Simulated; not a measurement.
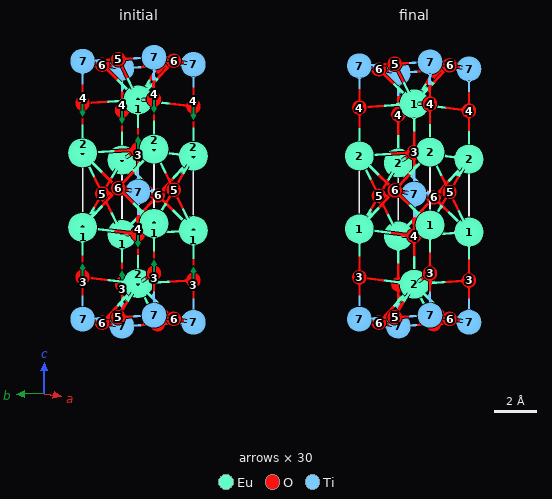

The structure of solid Eu2TiO4 (set up in I4/mmm) before (left) and after (right) a relaxation, at one scale. The green arrows give the displacements (the part carried along by the change of the cell is left out), 30 times their true length.

Style: ball-and-stick. Shown: the conventional cell (2 times the calculation's cell), from a free direction. Lengths and directions refer to the drawn axes.

Method: DFT PBEsol, scalar-relativistic, plane waves, PAW. Set-up: plane-wave cutoff 420 eV; k-point mesh 12 × 12 × 12; occupations gaussian; smearing width 0.05 eV; collinear spin; cell and atoms relaxed; force threshold 0.005 eV/Å; at most 80 steps.

> What changed between the two?

Over 5 accepted moves (7 points after the start) the energy falls by 10.5 meV per atom. The largest force component goes from 0.13 to 0.0011 eV/Å. The pressure goes from −5.63 to −0.02 GPa. The SCF was repeated twice at an unchanged geometry on a basis and grid sized afresh for the cell, which shifted the energy by 1.6 meV per atom at most. The largest moves relative to the cell, 0.025 Å, are those of O3 and O4. O3 goes along +c. Largest moves by element: O 0.025 Å, Eu 0.004 Å. Ti stays in place. The volume changes by −4.0 %, with a = b 3.902 → 3.858 Å (−1.1 %), c 12.398 → 12.177 Å (−1.8 %). Near-neighbour distances that change, for instance: Eu1–Eu2 3.575 → 3.504 Å, Eu1–O3 2.390 → 2.327 Å, Eu1–Ti7 3.288 → 3.242 Å, Eu1–O5 2.646 → 2.606 Å. The space group stays I4/mmm (No. 139). Cost: 2.3 min on 8 threads of Arm Neoverse V2 (shared host), peak memory 1.3 GiB.

Limits of the set-up: 4f states are treated without a Hubbard U.
